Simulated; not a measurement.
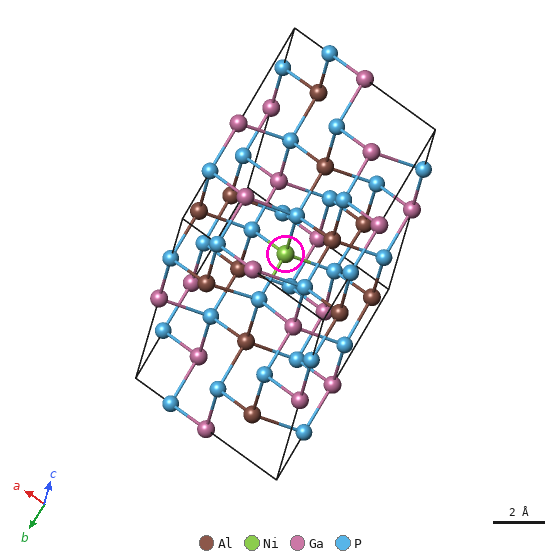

Ball-and-stick drawing of the structure, looking from a general direction. Lines trace the edges of the supercell. The host is AlGaP$_{2}$, in a cell of 32 sites, and the cell carries a charge of +1. A ring marks the defect's site.

### Describe the defect.

Nickel on a gallium site (a substitutional impurity). It is bonded to four P in a tetrahedral arrangement at about 2.3 Å.

The numbers come from an electronic-structure code, DFT PBE, scalar-relativistic, plane waves, PAW, using a plane-wave cutoff of 420 eV, Brillouin-zone sampling on a 2×2×2 mesh, Gaussian smearing of 0.01 eV, collinear spins.

### Does the defect carry a magnetic moment?

Yes, a net moment of 2.0 μB per cell in this solution.

The atoms were relaxed in the host's cell with DFT PBE, scalar-relativistic, plane waves, PAW.

Cost: the PBE relaxation behind this (32 atoms in its input) needed 87 s on 4 threads of Arm Neoverse V2, with a peak memory of 2.2 GiB. The machine was shared, so the time is rough. The program was a development build.
